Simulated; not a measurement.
The structure in question:

```
Cu O
1.0
     1.94834   -1.94542    0.04151
     1.94834    1.94542    0.04151
    -0.11027    0.00000    5.01144
Cu O
2 2
Direct
  0.00000 0.50000 0.00000
  0.50000 0.00000 0.50000
  0.50022 0.49978 0.25000
  0.49978 0.50022 0.75000
```

> Give a crystallographic description of this input.

Composition: CuO. Within 0.01 Å the space group is P4_2/mmc (No. 131), primitive tetragonal. In the cell are 2 Cu, 2 O, which makes 2 formula units. Cu bonds to four O in a distorted square planar arrangement at 1.86 Å. O bonds to four Cu in a distorted tetrahedral arrangement at 1.86 Å. Some metal-metal contacts may not be counted. The bonds build a three-dimensional framework.

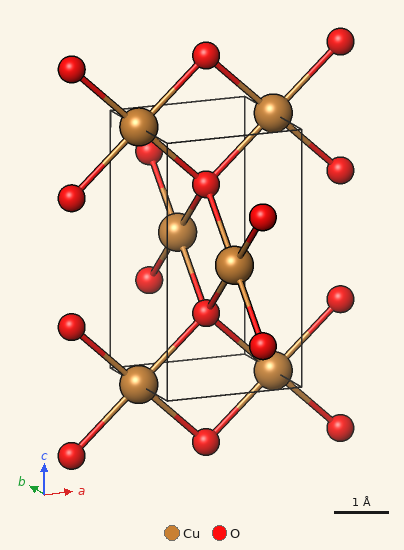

Ball-and-stick drawing of the structure, looking slightly off an axis. Atoms at the boundary of the unit cell (the box) are drawn once for each face, edge or corner they touch. Atoms just outside the outline that bond to atoms inside are added.

Starting structure: a structure listed in the Materials Project. Earlier steps of the study may have refined or changed the cell and positions. It was set up as input for a calculation with the program.

Cost: the run behind this (4 atoms in its input) was stopped at its time limit after 11 min of wall time on one thread of Arm Neoverse V1, with a peak memory of 0.72 GiB. Command: `dft run input.yaml --threads 1 --pin off --max-ram 2560MiB --backend cpu --events-out ev --progress --plain --runs-dir out`. The host was shared, so the time is rough. The program was a development build.
